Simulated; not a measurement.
**A point defect in HfO2: densities and their changes**

Supercell: a = 7.52 Å, b = 7.52 Å, c = 11.57 Å, α = 72.76°, β = 72.76°, γ = 79.54°.

All numbers below come from DFT PBE, scalar-relativistic, plane waves, PAW.

Core electrons are frozen (PAW), so the maps are meaningful between the atoms, not at the nuclei.

Part 1: The defect

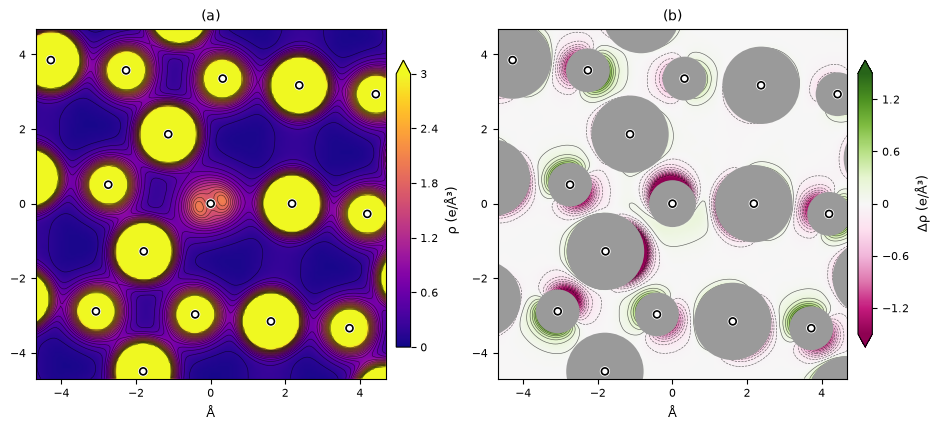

A point defect in HfO2, in a 48-site supercell (relaxed): (a) valence pseudo-density and (b) its difference from the perfect crystal, on a plane through the defect site (centre) and two of its neighbours; periodic copies of the defect may show near the edges. Circles mark nuclei; grey discs cover the cores in (b).

Host space group P4_2/mnm; k mesh 2×2×1, Gaussian smearing of 0.05 eV; spin-polarised. The host cell comes from a database of computed structures, not from a measurement. Periodic copies of the defect are only 7.5 Å apart, so its states may overlap. The defect started at one place with small seeded moments; other sites and spin states weren't tried.

**Which defect is it: interstitial H, an oxygen vacancy or C on an oxygen site?**

C on an oxygen site: the site holds an atom whose density differs from that of its host twins. Counted by group (filled d shells left out), the cell holds 2 valence electrons fewer than the perfect one.

Part 2: Spin

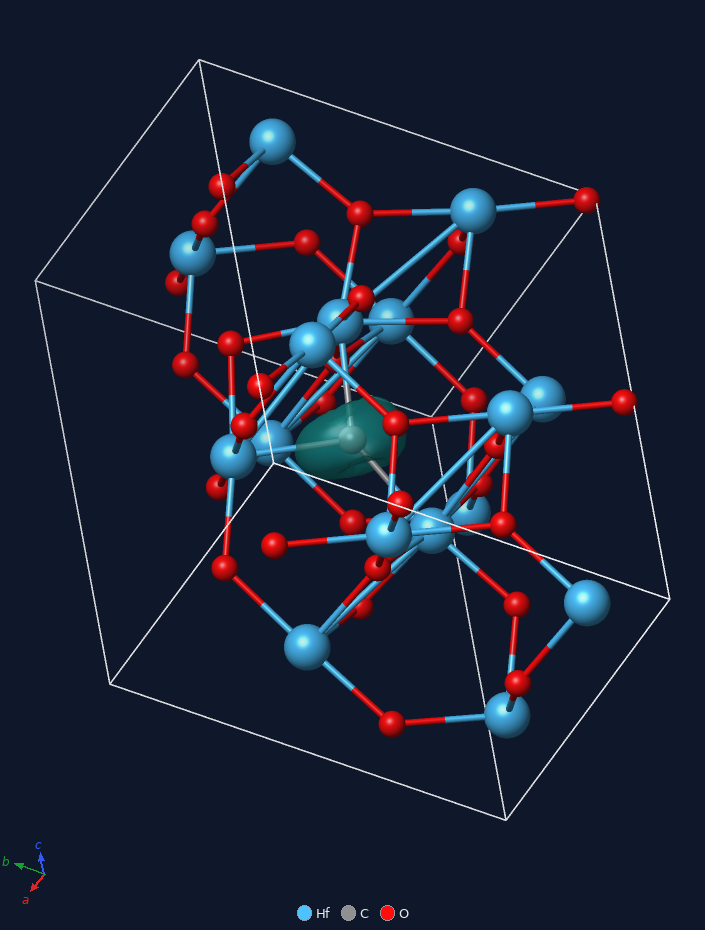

*C on an oxygen site in HfO2 (48-site supercell, relaxed). Spin density (up less down): teal surfaces at +0.15, none at −0.15 e/Å³, in the supercell (defect at the centre) seen at an oblique angle.*

**How large is the moment, and where does it sit?**

The supercell carries 2.0 μB. The unpaired spin is localised: over 95 % of it stands above the even share that like atoms far from the site hold, and about 80 % lies on the four atoms within 2.3 Å of the site, out of 48. The largest shares are on the C atom at the site (70 %). Shares are sums over atomic cells sized by the Bader volumes, so neighbours' cells catch the tails of the central atom's orbitals, and their own moments can be near zero or opposite.

Part 3: States near the Fermi level

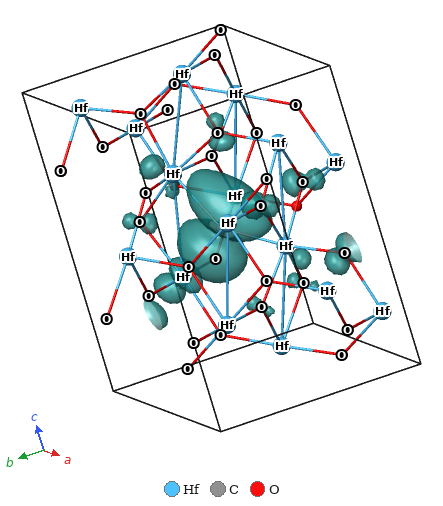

C on an oxygen site in HfO2 (48-site supercell, relaxed). Density of the Kohn–Sham states between +0.29 and +0.66 eV from the Fermi level (set midway between the highest filled and lowest empty level), scaled to one electron: teal surface at 0.015 1/Å³, in the supercell (defect at the centre) seen at an oblique angle.

**Is this a localised defect state, and where does it sit?**

The state is localised: about 95 % of it stands above the even share that like atoms far from the site hold, and about 75 % lies on the four atoms within 2.3 Å of the site, out of 48. The largest shares are on the C atom at the site (60 %) and one Hf atom 2.2 Å from the site (under 10 %). Shares are sums over atomic cells sized by the Bader volumes. Projected on a minimal set of atomic orbitals, a measure other than the cells, its character is C 2p (55 %), Hf 5d (20 %) and O 2p (20 %). The window holds 1 spin-orbital, empty, all of one spin. The perfect supercell's gap on this k mesh is 4.0 eV (semilocal functionals narrow gaps, and a coarse mesh can miss the band edges).

Part 4: Another window

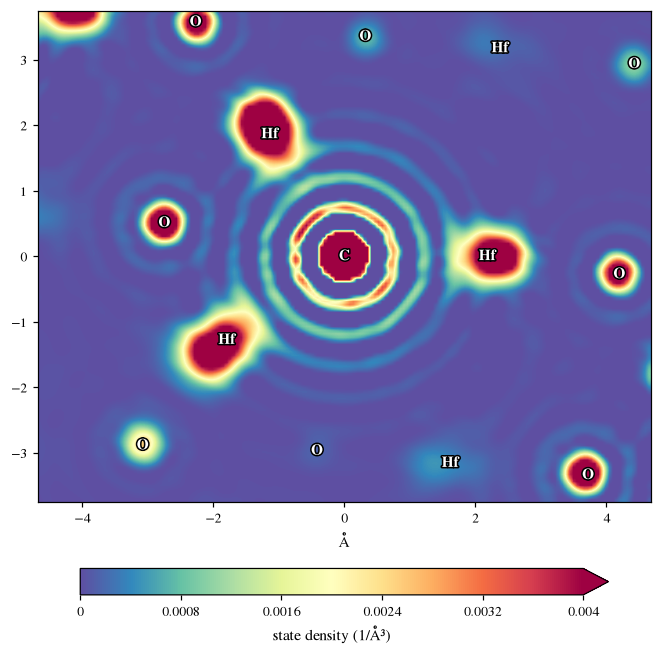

C on an oxygen site in HfO2 (48-site supercell, relaxed). Density of the Kohn–Sham states between +0.95 and +1.15 eV from the Fermi level (set midway between the highest filled and lowest empty level), scaled to one electron: a map on a plane through the defect site (centre) and two of its neighbours; periodic copies of the defect may show near the edges.

**Is this a localised defect state, and where does it sit?**

The state is localised: about 95 % of it stands above the even share that like atoms far from the site hold, and about 70 % lies on the four atoms within 2.3 Å of the site, out of 48. The largest shares are on the C atom at the site (55 %) and one Hf atom 2.2 Å from the site (under 10 %).
Shares are sums over atomic cells sized by the Bader volumes.
Projected on a minimal set of atomic orbitals, a measure other than the cells, its character is C 2p (55 %), Hf 5d (25 %) and O 2p (15 %).
The window holds 1 spin-orbital, empty, all of one spin.
The perfect supercell's gap on this k mesh is 4.0 eV (semilocal functionals narrow gaps, and a coarse mesh can miss the band edges).

Part 5: Changing the charge

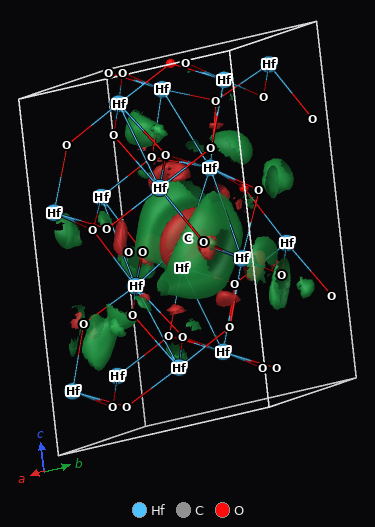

C on an oxygen site in HfO2 (48-site supercell, charge −1 at the neutral defect's positions). Change of density from the neutral defect, for each electron added, positive where density is gained: green surfaces at +0.008 and red ones at −0.008 1/Å³, in the supercell (defect at the centre) seen slightly off an axis (the regions close to the nuclei are left out). Cores are masked to 1.0 Å (Hf), 0.6 Å (C) and 0.6 Å (O).

Host space group P4_2/mnm; k mesh 2×2×1, Gaussian smearing of 0.05 eV; spin-polarised; the charge is compensated by a uniform background, with no correction for the cell's size. The host cell comes from a database of computed structures, not from a measurement. Periodic copies of the defect are only 7.5 Å apart, so its states may overlap. The defect started at one place with small seeded moments; other sites and spin states weren't tried.

**Where does the charge come from or go?**

The map is the change of the whole density, so it holds the host's screening as well as the carrier: about 35 % of it stands above the even share that like atoms far from the site hold, and about 35 % lies on the four atoms within 2.3 Å of the site, out of 48. The largest shares are on the C atom at the site (25 %).
Shares are sums over atomic cells sized by the Bader volumes.
The moment goes from 2.0 to 1.0 μB.
The moment changes by about one μB, so the electron added is of one spin; this alone doesn't say whether it belongs to the defect or to a host band.

Run times: 5.6 min (neutral defect), 23 s (perfect supercell), 5.7 min (state densities) and 5.9 min (charged defect), on 4 threads of Arm Neoverse N1 (shared host).
